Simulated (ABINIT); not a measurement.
Geometry relaxation, with input and output: Ta (part 3 of 3)

Ta (P6₃/mmc, 2 atoms in the cell); Kohn-Sham DFT of a periodic cell, LDA, PseudoDojo NC SR LDA v0.4.1 standard, no spin polarisation (ABINIT 10.8.3); cutoff 789.13 eV, 8×8×4 k-mesh, fermi-dirac of 0.05 eV. The structure derives from a Materials Project entry.

Geometry of the input (Å; fractional positions):
```
2.9004  0.0000  0.0000
-1.4502  2.5118  0.0000
0.0000  0.0000  5.1663
Ta 0.3333  0.6667  0.2500
Ta 0.6667  0.3333  0.7500
```

## Output, continued
```
 Cartesian coordinates (xcart) [bohr]
 -9.75446050251438E-17  3.09701591638999E+00  2.38196545610026E+00
  2.68209445947028E+00  1.54850795819499E+00  7.14589636830078E+00
 Reduced coordinates (xred)
  3.33333333333333E-01  6.66666666666667E-01  2.50000000000000E-01
  6.66666666666667E-01  3.33333333333333E-01  7.50000000000000E-01
 Cartesian forces (fcart) [Ha/bohr]; max,rms= 2.17358E-29 1.44908E-29 (free atoms)
  1.25491722226955E-29 -2.17358038822500E-29 -1.37991944005863E-31
 -1.25491722226955E-29  2.17358038822500E-29  1.37991944005863E-31
 Gradient of E wrt nuclear positions in reduced coordinates (gred)
 -6.73161305788597E-29  1.34632261157719E-28  1.31476817536835E-30
  6.73161305788597E-29 -1.34632261157719E-28 -1.31476817536835E-30
 Scale of Primitive Cell (acell) [bohr]
  5.36418891894056E+00  5.36418891901285E+00  9.52786182440104E+00
 Real space primitive translations (rprimd) [bohr]
  5.36418891894056E+00  0.00000000000000E+00  0.00000000000000E+00
 -2.68209445947028E+00  4.64552387458498E+00  0.00000000000000E+00
  0.00000000000000E+00  0.00000000000000E+00  9.52786182440104E+00
 Unitary Cell Volume (ucvol) [Bohr^3]=  2.37429244894831E+02
 Angles (23,13,12)= [degrees]
  9.00000000000000E+01  9.00000000000000E+01  1.19999999999554E+02
 Lengths [Bohr]
  5.36418891894056E+00  5.36418891901285E+00  9.52786182440104E+00
 Stress tensor in cartesian coordinates (strten) [Ha/bohr^3]
  3.37499722650667E-06  0.00000000000000E+00  0.00000000000000E+00
  0.00000000000000E+00  3.37499650859135E-06  0.00000000000000E+00
  0.00000000000000E+00  0.00000000000000E+00  5.33030330376189E-06
 Total energy (etotal) [Ha]= -1.30306440425930E+02

 Difference of energy with previous step (new-old):
           Absolute (Ha)=-3.15560E-06
           Relative     =-2.42168E-08

--- Iteration: ( 7/50) Internal Cycle: (1/1)
--------------------------------------------------------------------------------

---SELF-CONSISTENT-FIELD CONVERGENCE--------------------------------------------

--- !BeginCycle
iteration_state: {dtset: 1, itime: 7, icycle: 1, }
solver: {iscf: 7, nstep: 80, nline: 4, wfoptalg: 0, }
tolerances: {tolvrs: 1.00E-12, }
...

     iter   Etot(hartree)      deltaE(h)  residm     vres2
 ETOT  1  -130.30643928609    -1.303E+02 1.959E-07 6.539E-03
 ETOT  2  -130.30644066764    -1.382E-06 1.861E-07 2.796E-04
 ETOT  3  -130.30644074441    -7.677E-08 4.448E-07 2.200E-06
 ETOT  4  -130.30644074500    -5.890E-10 1.542E-07 4.305E-08
 ETOT  5  -130.30644074501    -9.322E-12 3.788E-07 3.834E-10
 ETOT  6  -130.30644074501     3.126E-13 1.331E-07 2.457E-12
 ETOT  7  -130.30644074501    -7.105E-13 3.251E-07 7.490E-14

 At SCF step    7       vres2   =  7.49E-14 < tolvrs=  1.00E-12 =>converged.

 Cartesian components of stress tensor (hartree/bohr^3)
  sigma(1 1)=  1.13360961E-06  sigma(3 2)=  0.00000000E+00
  sigma(2 2)=  1.13360889E-06  sigma(3 1)=  0.00000000E+00
  sigma(3 3)=  8.24217828E-07  sigma(2 1)=  0.00000000E+00

--- !ResultsGS
iteration_state: {dtset: 1, itime: 7, icycle: 1, }
comment   : Summary of ground state results
lattice_vectors:
- [  5.3640726,   0.0000000,   0.0000000, ]
- [ -2.6820363,   4.6454231,   0.0000000, ]
- [  0.0000000,   0.0000000,   9.5239998, ]
lattice_lengths: [   5.36407,    5.36407,    9.52400, ]
lattice_angles: [ 90.000,  90.000, 120.000, ] # degrees, (23, 13, 12)
lattice_volume:   2.3732271E+02
convergence: {deltae: -7.105E-13, res2:  7.490E-14, residm:  3.251E-07, diffor: null, }
etotal    :  -1.30306441E+02
entropy   :   0.00000000E+00
fermie    :   5.13473145E-01
cartesian_stress_tensor: # hartree/bohr^3
- [  1.13360961E-06,   0.00000000E+00,   0.00000000E+00, ]
- [  0.00000000E+00,   1.13360889E-06,   0.00000000E+00, ]
- [  0.00000000E+00,   0.00000000E+00,   8.24217828E-07, ]
pressure_GPa:  -3.0318E-02
xred      :
- [  3.3333E-01,   6.6667E-01,   2.5000E-01, Ta]
- [  6.6667E-01,   3.3333E-01,   7.5000E-01, Ta]
cartesian_forces: # hartree/bohr
- [ -1.25494444E-29,  -3.62271255E-29,  -0.00000000E+00, ]
- [  1.25494444E-29,   3.62271255E-29,  -0.00000000E+00, ]
force_length_stats: {min:   3.83391859E-29, max:   3.83391859E-29, mean:   3.83391859E-29, }
...

 Integrated electronic density in atomic spheres:
 ------------------------------------------------
 Atom  Sphere_radius  Integrated_density
    1        2.00000          9.30583792
    2        2.00000          9.30583792

---OUTPUT-----------------------------------------------------------------------

 Cartesian coordinates (xcart) [bohr]
 -9.75489103530663E-17  3.09694874928446E+00  2.38099995131826E+00
  2.68203629105060E+00  1.54847437464223E+00  7.14299985395477E+00
 Reduced coordinates (xred)
  3.33333333333333E-01  6.66666666666667E-01  2.50000000000000E-01
  6.66666666666667E-01  3.33333333333333E-01  7.50000000000000E-01
 Cartesian forces (fcart) [Ha/bohr]; max,rms= 3.62271E-29 2.21351E-29 (free atoms)
 -1.25494443910919E-29 -3.62271254862348E-29 -0.00000000000000E+00
  1.25494443910919E-29  3.62271254862348E-29 -0.00000000000000E+00
 Gradient of E wrt nuclear positions in reduced coordinates (gred)
  6.73161305788597E-29  1.34632261157719E-28  0.00000000000000E+00
 -6.73161305788597E-29 -1.34632261157719E-28 -0.00000000000000E+00
 Scale of Primitive Cell (acell) [bohr]
  5.36407258210120E+00  5.36407258217348E+00  9.52399980527303E+00
 Real space primitive translations (rprimd) [bohr]
  5.36407258210120E+00  0.00000000000000E+00  0.00000000000000E+00
 -2.68203629105060E+00  4.64542312392670E+00  0.00000000000000E+00
  0.00000000000000E+00  0.00000000000000E+00  9.52399980527303E+00
 Unitary Cell Volume (ucvol) [Bohr^3]=  2.37322711138673E+02
 Angles (23,13,12)= [degrees]
  9.00000000000000E+01  9.00000000000000E+01  1.19999999999554E+02
 Lengths [Bohr]
  5.36407258210120E+00  5.36407258217348E+00  9.52399980527303E+00
 Stress tensor in cartesian coordinates (strten) [Ha/bohr^3]
  1.13360961105993E-06  0.00000000000000E+00  0.00000000000000E+00
  0.00000000000000E+00  1.13360889257910E-06  0.00000000000000E+00
  0.00000000000000E+00  0.00000000000000E+00  8.24217828227641E-07
 Total energy (etotal) [Ha]= -1.30306440745006E+02

 Difference of energy with previous step (new-old):
           Absolute (Ha)=-3.19076E-07
           Relative     =-2.44866E-09

--- Iteration: ( 8/50) Internal Cycle: (1/1)
--------------------------------------------------------------------------------

---SELF-CONSISTENT-FIELD CONVERGENCE--------------------------------------------

--- !BeginCycle
iteration_state: {dtset: 1, itime: 8, icycle: 1, }
solver: {iscf: 7, nstep: 80, nline: 4, wfoptalg: 0, }
tolerances: {tolvrs: 1.00E-12, }
...

     iter   Etot(hartree)      deltaE(h)  residm     vres2
 ETOT  1  -130.30644068412    -1.303E+02 2.817E-07 4.162E-04
 ETOT  2  -130.30644075919    -7.507E-08 2.386E-07 1.355E-05
 ETOT  3  -130.30644076227    -3.083E-09 8.727E-08 1.399E-07
 ETOT  4  -130.30644076230    -2.663E-11 2.059E-07 1.641E-09
 ETOT  5  -130.30644076230    -1.762E-12 7.541E-08 4.648E-11
 ETOT  6  -130.30644076230    -8.811E-13 1.775E-07 1.265E-13

 At SCF step    6       vres2   =  1.27E-13 < tolvrs=  1.00E-12 =>converged.

 Cartesian components of stress tensor (hartree/bohr^3)
  sigma(1 1)=  8.38157077E-08  sigma(3 2)=  0.00000000E+00
  sigma(2 2)=  8.38149890E-08  sigma(3 1)=  0.00000000E+00
  sigma(3 3)= -8.41248964E-09  sigma(2 1)=  0.00000000E+00

--- !ResultsGS
iteration_state: {dtset: 1, itime: 8, icycle: 1, }
comment   : Summary of ground state results
lattice_vectors:
- [  5.3638156,   0.0000000,   0.0000000, ]
- [ -2.6819078,   4.6452006,   0.0000000, ]
- [  0.0000000,   0.0000000,   9.5236450, ]
lattice_lengths: [   5.36382,    5.36382,    9.52365, ]
lattice_angles: [ 90.000,  90.000, 120.000, ] # degrees, (23, 13, 12)
lattice_volume:   2.3729113E+02
convergence: {deltae: -8.811E-13, res2:  1.265E-13, residm:  1.775E-07, diffor: null, }
etotal    :  -1.30306441E+02
entropy   :   0.00000000E+00
fermie    :   5.13551457E-01
cartesian_stress_tensor: # hartree/bohr^3
- [  8.38157077E-08,   0.00000000E+00,   0.00000000E+00, ]
- [  0.00000000E+00,   8.38149890E-08,   0.00000000E+00, ]
- [  0.00000000E+00,   0.00000000E+00,  -8.41248964E-09, ]
pressure_GPa:  -1.5615E-03
xred      :
- [  3.3333E-01,   6.6667E-01,   2.5000E-01, Ta]
- [  6.6667E-01,   3.3333E-01,   7.5000E-01, Ta]
cartesian_forces: # hartree/bohr
- [ -1.25500457E-29,   2.17373167E-29,  -0.00000000E+00, ]
- [  1.25500457E-29,  -2.17373167E-29,  -0.00000000E+00, ]
force_length_stats: {min:   2.51000913E-29, max:   2.51000913E-29, mean:   2.51000913E-29, }
...

 Integrated electronic density in atomic spheres:
 ------------------------------------------------
 Atom  Sphere_radius  Integrated_density
    1        2.00000          9.30563027
    2        2.00000          9.30563027

---OUTPUT-----------------------------------------------------------------------

 Cartesian coordinates (xcart) [bohr]
 -2.35435525527772E-17  3.09680037654501E+00  2.38091125493068E+00
  2.68190779648901E+00  1.54840018827251E+00  7.14273376479204E+00
 Reduced coordinates (xred)
  3.33333333333333E-01  6.66666666666667E-01  2.50000000000000E-01
  6.66666666666667E-01  3.33333333333333E-01  7.50000000000000E-01
 Cartesian forces (fcart) [Ha/bohr]; max,rms= 2.17373E-29 1.44915E-29 (free atoms)
 -1.25500456553700E-29  2.17373167120193E-29 -0.00000000000000E+00
  1.25500456553700E-29 -2.17373167120193E-29 -0.00000000000000E+00
 Gradient of E wrt nuclear positions in reduced coordinates (gred)
  6.73161305788597E-29 -1.34632261157719E-28 -0.00000000000000E+00
 -6.73161305788597E-29  1.34632261157719E-28 -0.00000000000000E+00
 Scale of Primitive Cell (acell) [bohr]
  5.36381559297801E+00  5.36381559305030E+00  9.52364501972272E+00
 Real space primitive translations (rprimd) [bohr]
  5.36381559297801E+00  0.00000000000000E+00  0.00000000000000E+00
 -2.68190779648900E+00  4.64520056481752E+00  0.00000000000000E+00
  0.00000000000000E+00  0.00000000000000E+00  9.52364501972272E+00
 Unitary Cell Volume (ucvol) [Bohr^3]=  2.37291131902763E+02
 Angles (23,13,12)= [degrees]
  9.00000000000000E+01  9.00000000000000E+01  1.19999999999554E+02
 Lengths [Bohr]
  5.36381559297801E+00  5.36381559305029E+00  9.52364501972272E+00
 Stress tensor in cartesian coordinates (strten) [Ha/bohr^3]
  8.38157076660240E-08  0.00000000000000E+00  0.00000000000000E+00
  0.00000000000000E+00  8.38149890429463E-08  0.00000000000000E+00
  0.00000000000000E+00  0.00000000000000E+00 -8.41248964239538E-09
 Total energy (etotal) [Ha]= -1.30306440762300E+02

 Difference of energy with previous step (new-old):
           Absolute (Ha)=-1.72941E-08
           Relative     =-1.32718E-10

 At Broyd/MD step   8, gradients are converged :
  max grad (force/stress) = 8.3816E-06 < tolmxf= 2.0000E-05 ha/bohr (free atoms)

================================================================================

 ----iterations are completed or convergence reached----

 Mean square residual over all n,k,spin=   50.312E-11; max=  17.746E-08
 reduced coordinates (array xred) for    2 atoms
       0.333333333333      0.666666666667      0.250000000000
       0.666666666667      0.333333333333      0.750000000000
 rms dE/dt=  9.5199E-29; max dE/dt=  1.3463E-28; dE/dt below (all hartree)
    1       0.000000000000     -0.000000000000      0.000000000000
    2       0.000000000000      0.000000000000      0.000000000000

 cartesian coordinates (angstrom) at end:
    1     -0.00000000000000     1.63875618487170     1.25992397643703
    2      1.41920448668226     0.81937809243585     3.77977192931109

 cartesian forces (hartree/bohr) at end:
    1     -0.00000000000000     0.00000000000000    -0.00000000000000
    2      0.00000000000000    -0.00000000000000    -0.00000000000000
 frms,max,avg= 1.4491544E-29 2.1737317E-29   0.000E+00  0.000E+00  0.000E+00 h/b

 cartesian forces (eV/Angstrom) at end:
    1     -0.00000000000000     0.00000000000000    -0.00000000000000
    2      0.00000000000000    -0.00000000000000    -0.00000000000000
 frms,max,avg= 7.4518518E-28 1.1177778E-27   0.000E+00  0.000E+00  0.000E+00 e/A
 length scales=  5.363815592978  5.363815593050  9.523645019723 bohr
              =  2.838408973365  2.838408973403  5.039695905748 angstroms
 Fermi (or HOMO) energy (hartree) =   0.51355   Average Vxc (hartree)=  -0.49612
 Eigenvalues (hartree) for nkpt=  30  k points:
 kpt#   1, nband= 17, wtk=  0.00391, kpt=  0.0000  0.0000  0.0000 (reduced coord)
  -1.96233   -1.95932   -0.75151   -0.71330   -0.70944   -0.70944   -0.70561   -0.70561
   0.20830    0.32870    0.49286    0.52529    0.53657    0.53657    0.55941    0.55941
   0.62989
      occupation numbers for kpt#   1
   2.00000    2.00000    2.00000    2.00000    2.00000    2.00000    2.00000    2.00000
   2.00000    2.00000    1.99997    0.00335    0.00001    0.00001    0.00000    0.00000
   0.00000
 prteigrs : prtvol=0 or 1, do not print more k-points.

--- !EnergyTerms
iteration_state     : {dtset: 1, itime: 8, icycle: 1, }
comment             : Components of total free energy in Hartree
kinetic             :  3.44534831593618E+01
hartree             :  1.45419714121053E+01
xc                  : -2.94276305288772E+01
Ewald energy        : -9.92289092472928E+01
psp_core            :  4.74501015388571E+00
local_psp           : -6.43525111623708E+01
non_local_psp       :  8.96279978194003E+00
internal            : -1.30305786431248E+02
'-kT*entropy'       : -6.54331052213870E-04
total_energy        : -1.30306440762300E+02
total_energy_eV     : -3.54581888992199E+03
band_energy         : -1.23357838482416E+01
...

 Cartesian components of stress tensor (hartree/bohr^3)
  sigma(1 1)=  8.38157077E-08  sigma(3 2)=  0.00000000E+00
  sigma(2 2)=  8.38149890E-08  sigma(3 1)=  0.00000000E+00
  sigma(3 3)= -8.41248964E-09  sigma(2 1)=  0.00000000E+00

-Cartesian components of stress tensor (GPa)         [Pressure= -1.5615E-03 GPa]
- sigma(1 1)=  2.46594326E-03  sigma(3 2)=  0.00000000E+00
- sigma(2 2)=  2.46592211E-03  sigma(3 1)=  0.00000000E+00
- sigma(3 3)= -2.47503990E-04  sigma(2 1)=  0.00000000E+00

== END DATASET(S) ==============================================================
================================================================================

 -outvars: echo values of variables after computation  --------
            acell      5.3638155930E+00  5.3638155931E+00  9.5236450197E+00 Bohr
           etotal     -1.3030644076E+02
            fcart     -1.2550045655E-29  2.1737316712E-29 -0.0000000000E+00
                       1.2550045655E-29 -2.1737316712E-29 -0.0000000000E+00
            rprim      1.0000000000E+00  0.0000000000E+00  0.0000000000E+00
                      -4.9999999999E-01  8.6602540379E-01  0.0000000000E+00
                       0.0000000000E+00  0.0000000000E+00  1.0000000000E+00
           strten      8.3815707666E-08  8.3814989043E-08 -8.4124896424E-09
                       0.0000000000E+00  0.0000000000E+00  0.0000000000E+00
           xangst     -1.2458711466E-17  1.6387561849E+00  1.2599239764E+00
                       1.4192044867E+00  8.1937809244E-01  3.7797719293E+00
             xred      3.3333333333E-01  6.6666666667E-01  2.5000000000E-01
                       6.6666666667E-01  3.3333333333E-01  7.5000000000E-01
 Calculation completed.
```

## Trajectory as extended XYZ (Å, eV, eV/Å), 8 frames, from step=0 to step=7
```
2
Lattice="2.9004 0.0000 0.0000 -1.4502 2.5118 0.0000 0.0000 0.0000 5.1663" Properties=species:S:1:pos:R:3:forces:R:3 step=0 energy=-3545.71488
Ta    0.0000    1.6745    1.2916    0.0000   0.0000   0.0000
Ta    1.4502    0.8373    3.8747    0.0000   0.0000   0.0000
2
Lattice="2.8610 0.0000 0.0000 -1.4305 2.4777 0.0000 0.0000 0.0000 5.1044" Properties=species:S:1:pos:R:3:forces:R:3 step=1 energy=-3545.80025
Ta    0.0000    1.6518    1.2761    0.0000   0.0000   0.0000
Ta    1.4305    0.8259    3.8283    0.0000   0.0000   0.0000
2
Lattice="2.8325 0.0000 0.0000 -1.4162 2.4530 0.0000 0.0000 0.0000 5.0534" Properties=species:S:1:pos:R:3:forces:R:3 step=2 energy=-3545.81846
Ta    0.0000    1.6353    1.2633    0.0000   0.0000   0.0000
Ta    1.4162    0.8177    3.7900    0.0000   0.0000   0.0000
2
Lattice="2.8351 0.0000 0.0000 -1.4176 2.4553 0.0000 0.0000 0.0000 5.0534" Properties=species:S:1:pos:R:3:forces:R:3 step=3 energy=-3545.81867
Ta    0.0000    1.6369    1.2633    0.0000   0.0000   0.0000
Ta    1.4176    0.8184    3.7900    0.0000   0.0000   0.0000
2
Lattice="2.8371 0.0000 0.0000 -1.4185 2.4570 0.0000 0.0000 0.0000 5.0492" Properties=species:S:1:pos:R:3:forces:R:3 step=4 energy=-3545.81880
Ta    0.0000    1.6380    1.2623    0.0000   0.0000   0.0000
Ta    1.4185    0.8190    3.7869    0.0000   0.0000   0.0000
2
Lattice="2.8386 0.0000 0.0000 -1.4193 2.4583 0.0000 0.0000 0.0000 5.0419" Properties=species:S:1:pos:R:3:forces:R:3 step=5 energy=-3545.81888
Ta    0.0000    1.6389    1.2605    0.0000   0.0000   0.0000
Ta    1.4193    0.8194    3.7814    0.0000   0.0000   0.0000
2
Lattice="2.8385 0.0000 0.0000 -1.4193 2.4583 0.0000 0.0000 0.0000 5.0399" Properties=species:S:1:pos:R:3:forces:R:3 step=6 energy=-3545.81889
Ta    0.0000    1.6388    1.2600    0.0000   0.0000   0.0000
Ta    1.4193    0.8194    3.7799    0.0000   0.0000   0.0000
2
Lattice="2.8384 0.0000 0.0000 -1.4192 2.4581 0.0000 0.0000 0.0000 5.0397" Properties=species:S:1:pos:R:3:forces:R:3 step=7 energy=-3545.81889
Ta    0.0000    1.6388    1.2599    0.0000   0.0000   0.0000
Ta    1.4192    0.8194    3.7798    0.0000   0.0000   0.0000
```

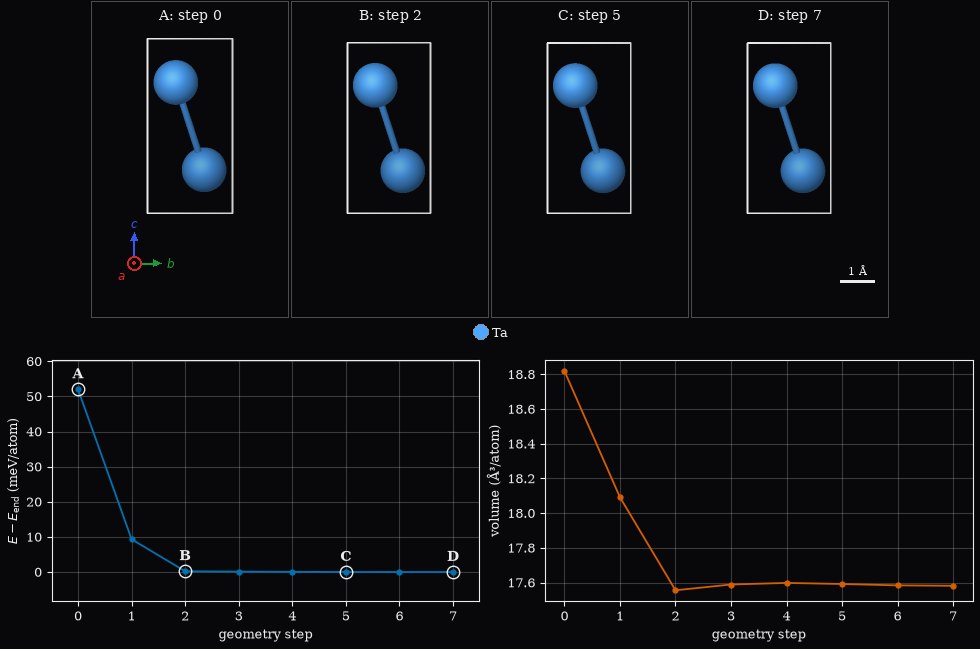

*Frames of the relaxation (ball-and-stick view of the cell of the calculation, along the a axis) above the curves, on which the letters mark them (steps are counted from 0).*

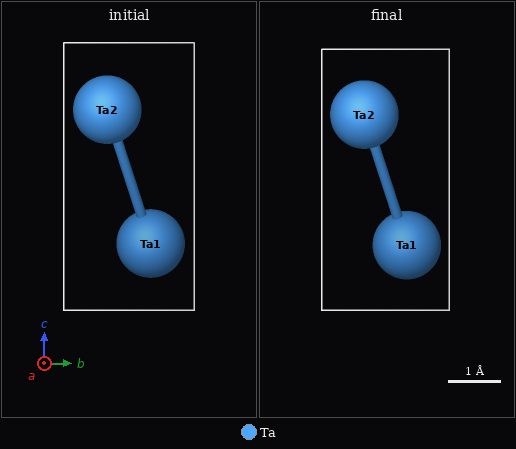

*Before (left) and after (right) the relaxation, at one scale (ball-and-stick view of the cell of the calculation, along the a axis).*

The atoms keep their places relative to the cell (all moves are under 0.005 Å). The volume changes by −6.6 %, with a = b 2.900 → 2.838 Å (−2.1 %), c 5.166 → 5.040 Å (−2.5 %). Among the contacts that change: Ta1–Ta2 3.078 → 3.006 Å, Ta1–Ta1 2.900 → 2.838 Å. The space group stays P6_3/mmc (No. 194). The energy falls by 52.0 meV per atom in 7 geometry steps. All forces vanish by symmetry, so only the cell relaxes. (Atoms are counted from 1 in the order of the input.)

Run time: the LDA cell relaxation behind this (2 atoms in its input) took 3.3 min on one thread of Arm Neoverse V2. The command was `abinit run.abi > log 2>&1`. The host was shared, so the time is rough.
